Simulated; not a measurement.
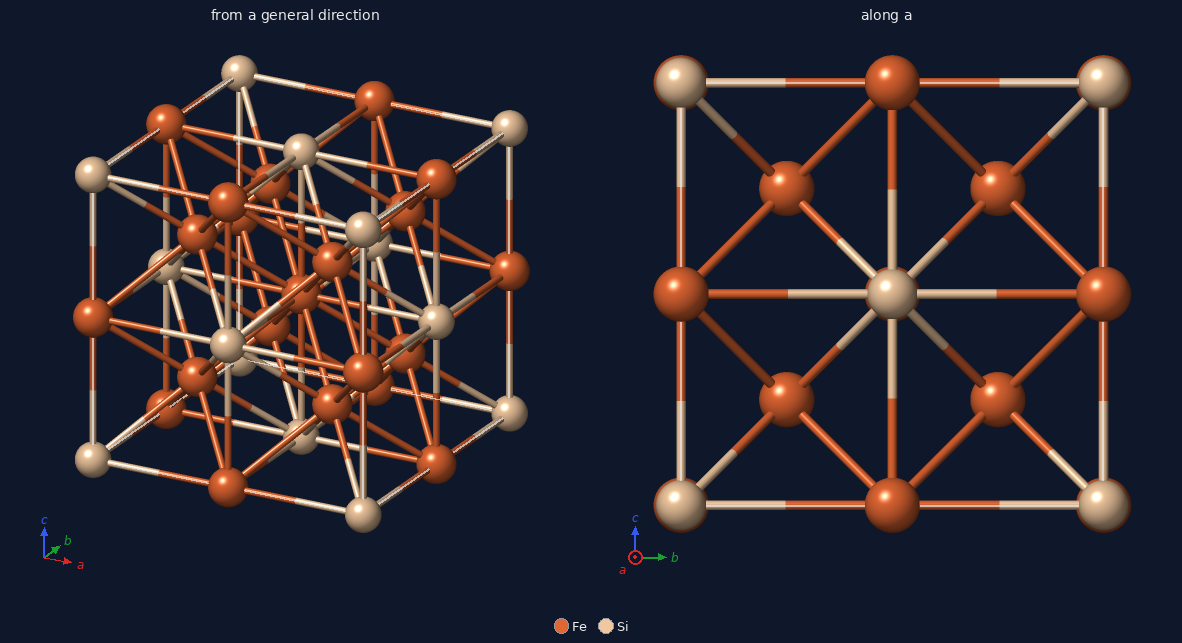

We look at a ball-and-stick model of the crystal from a general direction and along the a axis. The conventional unit cell is outlined; an atom on or near a face, edge or corner is repeated at each equivalent position.

Bond cut-offs: Fe–Fe up to 2.82 Å, Fe–Si up to 3.09 Å (cut-off distances).

Question: Read off the composition.

Answer: Fe$_{3}$Si. The cell holds 12 Fe, 4 Si, counting shared atoms by their share.

Question: What lattice type does the structure have?

Answer: Face-centred cubic.

Question: Which space group does it belong to?

Answer: Fm-3m (No. 225), with Fe on 4b, Fe on 8c and Si on 4a.

Question: What is the name of this structure type?

Answer: D0₃ (BiF₃ or Fe₃Al type).

The cell started as a structure as deposited in the Crystallography Open Database. Earlier steps of the study may have refined or changed the cell and positions. The program was used for an electronic-structure calculation on it.

At this level of theory the cell isn't at rest (stretched, at -14 GPa), so its distances can differ from those at equilibrium, the more so the softer the solid.

Time and hardware: the PBEsol single point behind this (4 atoms in its input) needed 5.2 s of wall time on 4 threads of Intel Xeon Platinum 8259CL (Skylake/Cascade Lake), with a peak memory of 0.54 GiB. The host was shared, so the time is rough. The program was a development build.
